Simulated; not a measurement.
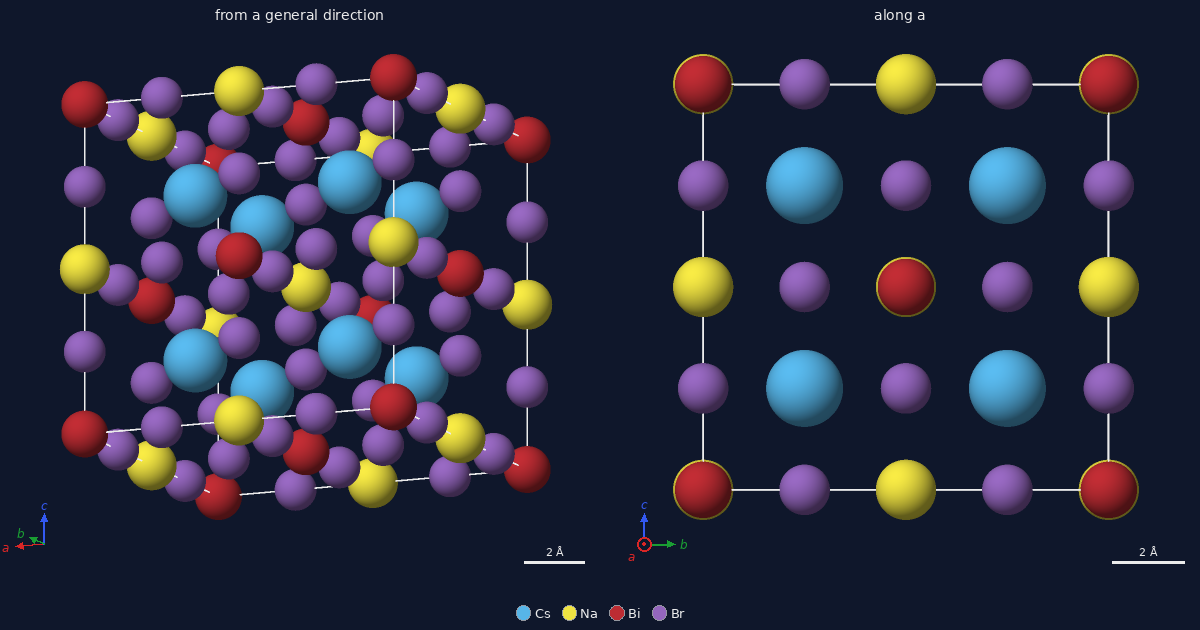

Shown here is a spheres-only view of the crystal, taken from a general direction and along the a axis. One conventional unit cell is outlined, and atoms on its boundary appear in each equivalent place.

Cell dimensions are a = 11.405 Å, b = 11.405 Å, c = 11.405 Å, α = 90.00°, β = 90.00°, γ = 90.00°.

The composition is Cs$_{2}$NaBiBr$_{6}$.

What are the crystal system and the lattice centring?

Answer. Face-centred cubic.

Determine the space group.

Answer. Fm-3m (No. 225), with Cs on 8c, Na on 4b, Bi on 4a and Br on 24e.

What structure family is shown?

Answer. Double perovskite (elpasolite, K₂NaAlF₆ type).

Source of the structure: a structure based on an entry of the Materials Project. Relaxation method: DFT PBE+D3(BJ), scalar-relativistic, plane waves, PAW.

Run time: the PBE+D3(BJ) cell relaxation behind this (10 atoms in its input) took 65 s (wall time) on 2 threads of Intel Xeon at 2.5 GHz (Skylake/Cascade Lake), with a peak memory of 0.77 GiB. The host was shared, and the program was a development build.
